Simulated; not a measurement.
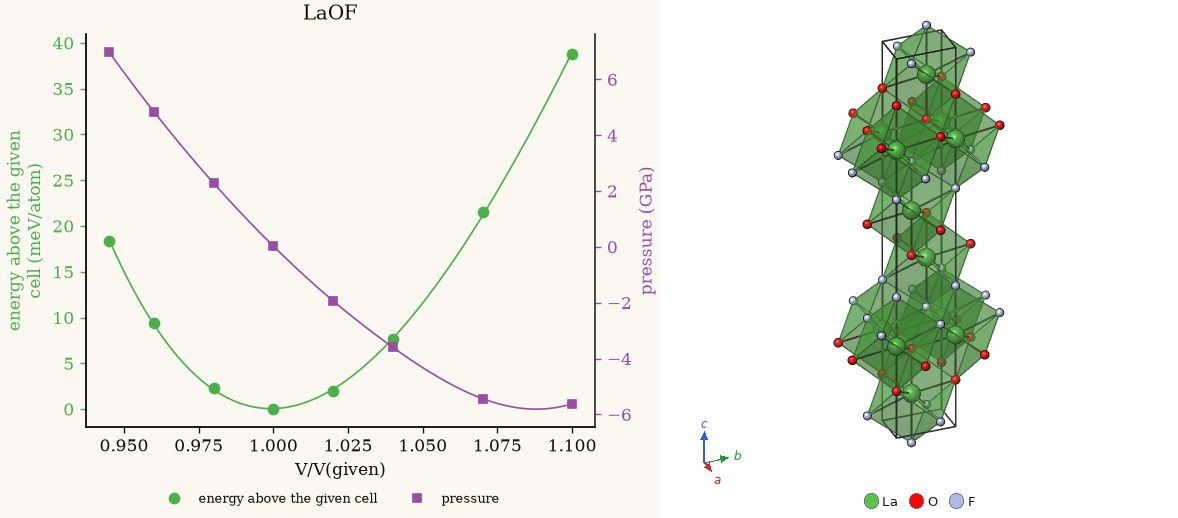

The figure shows the energy above the given cell and pressure against V/V(given) for LaOF, space group R-3m (No. 166). The conventional cell is drawn beside the plot.

Cell as given: a = 7.185 Å, b = 7.185 Å, c = 7.185 Å, α = 32.87°, β = 32.87°, γ = 32.87°; 6 atoms.

Calculation: plane-wave density functional theory, PAW datasets, Gaussian smearing 0.05 eV: equation of state, the given cell scaled in volume with shape and atoms relaxed at each volume (as far as symmetry leaves them free); third-order Birch-Murnaghan fit. Level: PBE, no spin polarisation.

- PAW set: soft_2
- wave cutoff: 420 eV
- k mesh: 8×8×8

V(given) is 16.20 Å³/atom.

### Give the fitted equation-of-state parameters.

A third-order Birch–Murnaghan fit gives V0 = 16.19 Å³/atom, B0 = 104 GPa.

### Read off the course of the pressure.

It falls from 7.0 GPa at V/V(given) 0.945 to −5.6 GPa at 1.100, and changes sign near 1.000.

Wall time of the runs with 6 atoms in the input, where recorded: PBE fixed-volume relaxation (7 runs), 15 to 33 s each; PBE single point, 20 s. They ran on 4 threads of Arm Neoverse V2. Each time covers all that its run computed. The hosts were shared, and the program was a development build.
